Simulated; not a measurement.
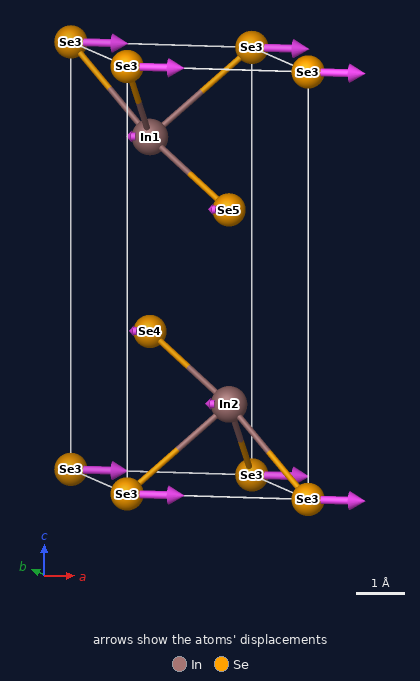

The lowest optical mode of crystalline In2Se3, space group P-3m1 (No. 164), at the zone centre. The pink arrows give the relative displacements of the atoms. Style: ball-and-stick. Shown: the conventional cell, slightly off an axis. Lengths and directions refer to the drawn axes.

Computed with DFT LDA, scalar-relativistic, plane waves, PAW.

Input file:
```yaml
crystal:
  lattice:
    - [3.9176833472, 0.0009123661, -0.0033577815]
    - [1.9580497592, 3.3932623628, -0.0066871436]
    - [0.0078009801, 0.013437137, 9.1278704184]
  atoms:
    - { symbol: In, position: [0.3333334899, 0.3333311509, 0.8010077916] }
    - { symbol: In, position: [0.6666665101, 0.6666688491, 0.1989922084] }
    - { symbol: Se, position: [0.0, 0.0, 0.0] }
    - { symbol: Se, position: [0.3333330358, 0.3333376567, 0.3460486332] }
    - { symbol: Se, position: [0.6666669642, 0.6666623433, 0.6539513668] }
basis:
  ecutwfc: 420
kpoints:
  mp_grid: { grid: [12, 12, 4] }
hamiltonian:
  xc: lda
scf:
  occupations: { method: fermi_dirac, width: 0.15 }
output:
  eigenvalues: true
phonons:
  method: dfpt
  eigenvectors: true
```

Launched with:
```bash
dft run input.yaml --threads 4 --pin off --max-ram 12288MiB --backend cpu --events-out ev --progress --plain --runs-dir out
```

The frequencies depend somewhat on the k-mesh and the smearing.

Q: Is this crystal at a minimum with respect to the drawn distortion?

A: No. This is the E_u mode (doubly degenerate; one member of the set is drawn) at 1.56i THz, the lowest optical level, infrared-active by symmetry. The Se (1a) sublattice moves against the In and Se (2d) sublattices, along a; the kinetic energy is shared as Se 88 %, In 12 %. In this calculation the crystal has no gap, so free carriers would screen its infrared response. The frequency is imaginary, so the structure is unstable against this distortion. Freezing in the drawn pattern lowers the space group from P-3m1 to C2 (No. 5).

Limits of the set-up: without a dispersion correction the spacing of layers or molecules that only dispersion holds together is unreliable.

Cost: the LDA phonon run behind this took 9.3 min on 4 threads of Intel Xeon at 2.5 GHz (Skylake/Cascade Lake), with a peak memory of 4.7 GiB. The host was shared, and the program was a development build.
